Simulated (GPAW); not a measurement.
System ZnCdSe2 (space group P-4m2, No. 115); source of the atomic positions: a cell listed in the Materials Project, as set up for an electronic-structure calculation.

```
CELL_PARAMETERS angstrom
4.15045 0.00000 0.00000
0.00000 4.15045 0.00000
0.00000 0.00000 5.96197
ATOMIC_POSITIONS crystal
Cd 0.00000 0.00000 0.00000
Se 0.50000 0.00000 0.27392
Se 0.00000 0.50000 0.72608
Zn 0.50000 0.50000 0.50000
```

Describe how the polyhedra about Cd are linked (bonds: Cd–Se below 3 Å).

Cd: CdSe4 tetrahedron, sharing corners with four neighbours.

They form layers of corner-sharing tetrahedra parallel to (001). Their corner atoms also have Zn as close neighbours (those links are not drawn).

Centre to centre across a shared corner: 4.15 Å.

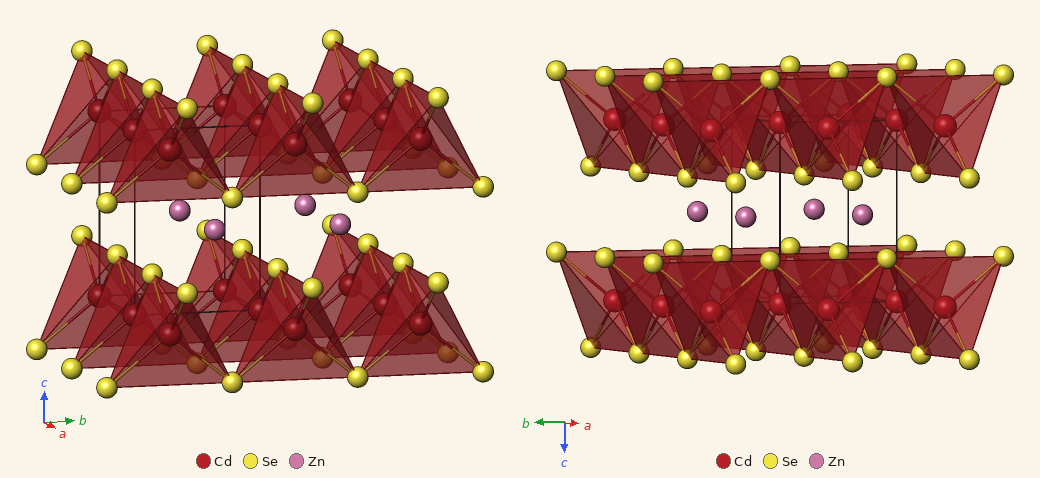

Polyhedra are drawn about Cd (bonds: Cd–Se below 3 Å); other atoms are plain spheres. Two views of the same piece.

Time and hardware: the PBE single point behind this (4 atoms in its input) took 60 s (wall time) on one thread of Arm Neoverse V1. The host was shared with other jobs.
